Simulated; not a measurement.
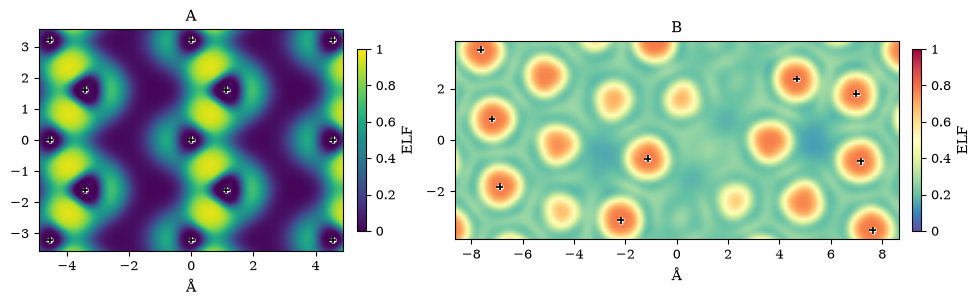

The ELF of 2 systems, each on a plane through atoms (crosses mark nuclei in the plane).

The calculation used DFT PBE, scalar-relativistic, plane waves, PAW.

System 1: BP, the (101) plane of the conventional cell. Space group F-43m; a structure from a database of computed crystals, not necessarily the ambient phase.

System 2: Rh (interface cell), the (111) plane of the calculation cell. Computed pressure about −2 GPa in this cell; computed without spin polarisation.

```cif
data_structure
_symmetry_space_group_name_H-M 'P 1'
_symmetry_Int_Tables_number 1
_cell_length_a 3.8300
_cell_length_b 4.6907
_cell_length_c 16.1453
_cell_angle_alpha 90.000
_cell_angle_beta 90.000
_cell_angle_gamma 114.095
_cell_volume 264.79
loop_
_atom_site_label
_atom_site_type_symbol
_atom_site_fract_x
_atom_site_fract_y
_atom_site_fract_z
_atom_site_occupancy
Rh1 Rh 0.10090 0.20180 0.97202 1
Rh2 Rh 0.48935 0.97870 0.08203 1
Rh3 Rh 0.29059 0.58119 0.30084 1
Rh4 Rh 0.78502 0.57004 0.04581 1
Rh5 Rh 0.58730 0.17460 0.24438 1
Rh6 Rh 0.99108 0.98216 0.35886 1
Rh7 Rh 0.89054 0.78108 0.19715 1
Rh8 Rh 0.69025 0.38051 0.39750 1
Rh9 Rh 0.18951 0.37901 0.14156 1
Rh10 Rh 0.39910 0.79820 0.47202 1
Rh11 Rh 0.80975 0.61949 0.89750 1
Rh12 Rh 0.60946 0.21892 0.69715 1
Rh13 Rh 0.91270 0.82540 0.74438 1
Rh14 Rh 0.31049 0.62099 0.64156 1
Rh15 Rh 0.20941 0.41881 0.80084 1
Rh16 Rh 0.01065 0.02130 0.58203 1
Rh17 Rh 0.50892 0.01784 0.85886 1
Rh18 Rh 0.71498 0.42996 0.54581 1
```

Match each panel to its system.

Answer. Panel A is system 1, BP: the plane holds B and P. B–P (1.97 Å): the ELF peaks at about 0.95 between the atoms; a shared electron pair. Panel B is system 2, Rh: the plane holds Rh. Rh–Rh (2.40 Å): the ELF is about 0.30 at the midpoint; no shared electron pair shows on this line.

Of two timed runs behind this (PBE cell relaxation; inputs of 2 to 18 atoms), the shorter took 1.9 s of wall time and the longer 6.6 min, on 4 threads of AMD EPYC 9R45 (Zen 5) or Intel Xeon 6975P-C (Granite Rapids). Launch command of the longer: `dft run input.yaml --threads 4 --pin off --max-ram 11264MiB --backend cpu --events-out ev --progress --plain --runs-dir out`. The hosts were shared, and the program was a development build.
